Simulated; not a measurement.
System: Li$_{8}$EuGe$_{4}$Pb$_{3}$S$_{16}$.

Input file:

```
crystal:
  lattice:
    - [6.5537037814, -6.5537037814, 0.0]
    - [-6.5537037814, -6.5537037814, 0.0]
    - [0.0, 6.5537037814, -7.9286325498]
  atoms:
    - { symbol: Li, position: [0.876259242, 0.3769785012, 0.2520000038] }
    - { symbol: Li, position: [0.1247552162, 0.1252429595, 0.7492811059] }
    - { symbol: Li, position: [0.3745166698, 0.8759835762, 0.2471851429] }
    - { symbol: Li, position: [0.6283750535, 0.6285606078, 0.7527638155] }
    - { symbol: Li, position: [0.3751554139, 0.373176549, 0.2458949297] }
    - { symbol: Li, position: [0.6207440623, 0.1245129588, 0.746876685] }
    - { symbol: Li, position: [0.8718192026, 0.8751683689, 0.248430816] }
    - { symbol: Li, position: [0.123394191, 0.6255519142, 0.7517201231] }
    - { symbol: Pb, position: [0.2505772762, 0.7506665925, 0.5015379364] }
    - { symbol: Eu, position: [0.4973539488, 0.5008379208, 0.0003479009], spin: -7.0 }
    - { symbol: Pb, position: [0.7487358733, 0.2503120413, 0.500562612] }
    - { symbol: Pb, position: [0.9977164352, 0.9982665531, 1.0008160869] }
    - { symbol: Ge, position: [-0.0007983552, 0.4974944908, -7.7924e-06] }
    - { symbol: Ge, position: [0.2546198282, 0.251231893, 0.5031281306] }
    - { symbol: Ge, position: [0.500639043, 1.0038693727, 0.0011547879] }
    - { symbol: Ge, position: [0.7517963166, 0.7546892543, 0.5004335123] }
    - { symbol: S, position: [0.1667087338, 0.3688503592, 0.3377291168] }
    - { symbol: S, position: [0.419071849, 0.1166036126, 0.8396430937] }
    - { symbol: S, position: [0.6659919125, 0.8627323225, 0.3342213286] }
    - { symbol: S, position: [0.9131942789, 0.6172478553, 0.8337555013] }
    - { symbol: S, position: [0.8842723559, 0.5789566117, 0.1653968697] }
    - { symbol: S, position: [0.1364141988, 0.3342948126, 0.6631734537] }
    - { symbol: S, position: [0.3844619862, 0.0866365884, 0.1662269746] }
    - { symbol: S, position: [0.6350879074, 0.8343809957, 0.6650803512] }
    - { symbol: S, position: [0.918667096, 0.2228322217, 0.8380918676] }
    - { symbol: S, position: [0.1687613136, 0.9716961845, 0.3355804388] }
    - { symbol: S, position: [0.4184873075, 0.7235730609, 0.8382108112] }
    - { symbol: S, position: [0.6697250872, 0.4681524677, 0.3365285938] }
    - { symbol: S, position: [0.2789111034, 0.5831537087, 0.1637308966] }
    - { symbol: S, position: [0.5278358112, 0.3308794662, 0.6612192918] }
    - { symbol: S, position: [0.7777165462, 0.0808650951, 0.1588649696] }
    - { symbol: S, position: [0.0353125336, 0.8352211767, 0.6709481927] }
basis:
  ecutwfc: 420
kpoints:
  mp_grid: { grid: [2, 2, 2] }
hamiltonian:
  xc: pbe
  hubbard: { sites: [{ species: Eu, l: f, u_eff: 6.0 }] }
scf:
  occupations: { method: gaussian, width: 0.02 }
  lower_state_search: "off"
output:
  forces: true
  stress: true
  eigenvalues: true
  populations: true
  hubbard: { sites: [{ species: Eu, l: f }] }
  write_density: true
  write_potential: true
  elf: true
  volumetric_format: npy
magnetization:
  spin_polarized: true
relax:
  adjacent_minimum: "off"
  f_tol: 0.03
  max_steps: 45
  cell: { stress_tol: 0.2 }
```

Run with:

```sh
dft run input.yaml --threads 8 --pin off --max-ram 14336MiB --backend cpu --events-out ev --progress --plain --runs-dir out
```

The fields are those of the run's last geometry, not of the input's.

Hubbard U of 6 eV on Eu f only; spin-polarised.

Method: DFT PBE+U, scalar-relativistic, plane waves, PAW.

Predict the valence pseudo-density, electron localisation function and spin density between the atoms.

Li–S (2.47 Å): ρ is about 0.29 e/Å³ halfway; the ELF peaks at about 0.95 in the valence shell of S, 0.9 Å from its nucleus, and falls to about 0 next to Li: an ionic contact with no shared pair.
Pb–S (3.08 Å): the density is about 0.18 e/Å³ at the midpoint; the ELF peaks at about 0.90 in the valence shell of S, 0.8 Å from its nucleus, and drops to about 0.20 between the two atoms.
Eu–S (3.08 Å): the density is about 0.16 e/Å³ at the midpoint; the ELF peaks at about 0.90 in the valence shell of S, 0.8 Å from its nucleus, and drops to about 0.10 between the two atoms (no localised pair shows between them).
Pb–S (3.10 Å): ρ at the midpoint is about 0.17 e/Å³; the ELF peaks at about 0.90 in the valence shell of S, 0.9 Å from its nucleus, and drops to about 0.20 between the two atoms.
The largest spin moments sit on Eu: −6.9 μB in one cell of 32 atoms: a single local moment. The cell of the calculation (32 atoms) carries 7.0 μB of net spin moment.

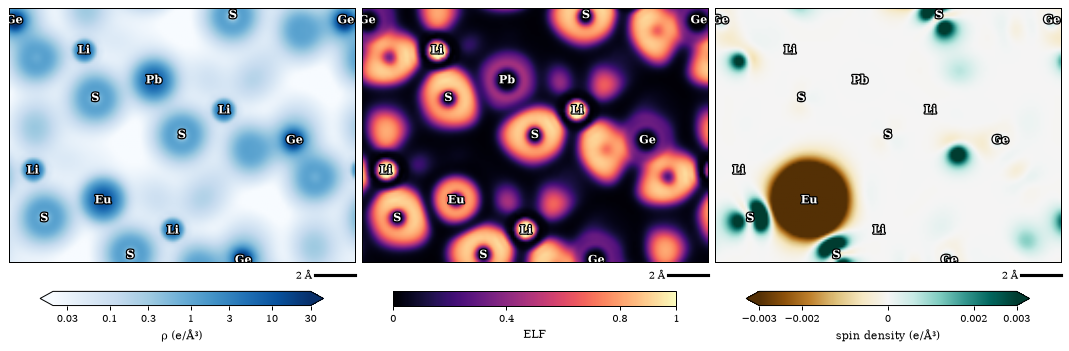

Computed valence pseudo-density, electron localisation function and spin density on the (111) plane of the calculation cell, in this order. Atoms just off the plane (S, 0.3 Å away) can leave unmarked features too.

The density is the valence pseudo-density of a PAW calculation; it isn't the true density close to the nuclei.

Cost: the PBE+U cell relaxation behind this (32 atoms in its input) took 41 s on 8 threads of AMD EPYC 9R45 (Zen 5), with a peak memory of 4.8 GiB. The host was shared, and the program was a development build.
